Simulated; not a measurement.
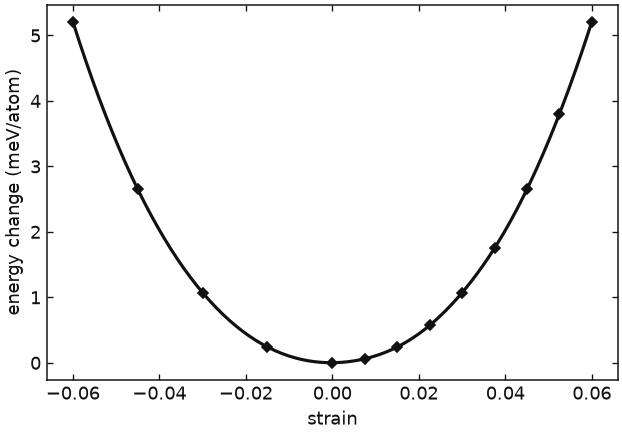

The figure shows the energy change against strain.

Computed with an electronic-structure code: homogeneous strain of a crystal along one Voigt pattern with engineering shear, fractional coordinates fixed, by plane-wave density functional theory with PAW datasets, free energies less that of the undisturbed cell, pressure positive in compression; scalar-relativistic. Level: PBEsol, no spin polarisation.

Q: For which of these solids was it computed?
A. AlCu, Pm-3m (No. 221), 13.5 Å³/atom, strain pattern [0, 0, 0, 0, 0, 1]
B. Cu, P6_3/mmc (No. 194), 11.3 Å³/atom, strain pattern [0, 1, 0, 0, 0, 0]
C. Sn, I4/mmm (No. 139), 29.5 Å³/atom, strain pattern [0, 0, 0, 0, 0, 1]

A: A, AlCu: energy change from 0.00 meV/atom to 5.21 meV/atom. The others give: Sn, energy change from −0.22 meV/atom to 0.00 meV/atom; Cu, energy change from 0 meV/atom to 125 meV/atom.

For AlCu, limits of the calculation: reference crystal is not relaxed.

For Sn, limits of the calculation: reference crystal is not relaxed.

Time and hardware: 22 of the runs behind this (PBEsol single point) took 7.9 s to 2.5 min of wall time each (median 39 s), on one thread of various AMD EPYC, Arm Neoverse and Intel Xeon processors. The hosts were shared, and the program was a development build.
